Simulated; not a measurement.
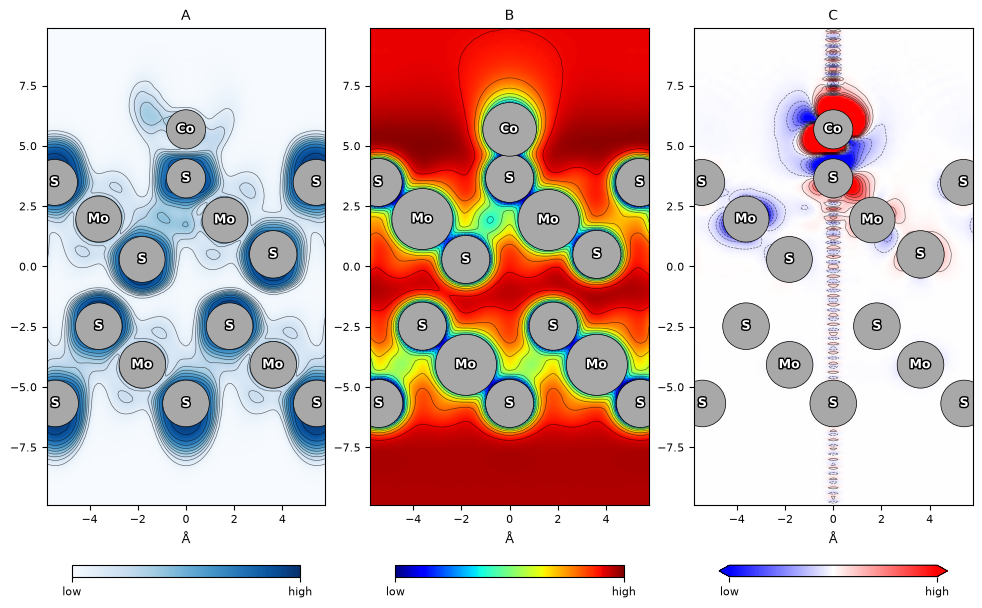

CoMo8S16 (slab): 3 fields on the (110) plane of the calculation cell, a cut from vacuum to vacuum, with unlabelled colour scales. Grey discs cover the atomic cores.

Spin-polarised.

All numbers below come from DFT PBE+D3(BJ), scalar-relativistic, plane waves, PAW.

> Which field does each panel show? The fields are: electron localisation function, electrostatic potential energy of an electron and spin density.

Panel A: electron localisation function. Panel B: electrostatic potential energy of an electron (low next to the atoms, rising into the space between them). Panel C: spin density (confined to the magnetic sites and close to zero elsewhere). From the grid: Mo–S (2.37 Å): the ELF peaks at about 0.80 in the valence shell of S, 0.8 Å from its nucleus, and is about 0.30 at the midpoint.

Run time: the PBE+D3(BJ) relaxation behind this (25 atoms in its input) took 14 min of wall time on 4 threads of Arm Neoverse V1, with a peak memory of 3.5 GiB. The host was shared, so the time is rough. The program was a development build.
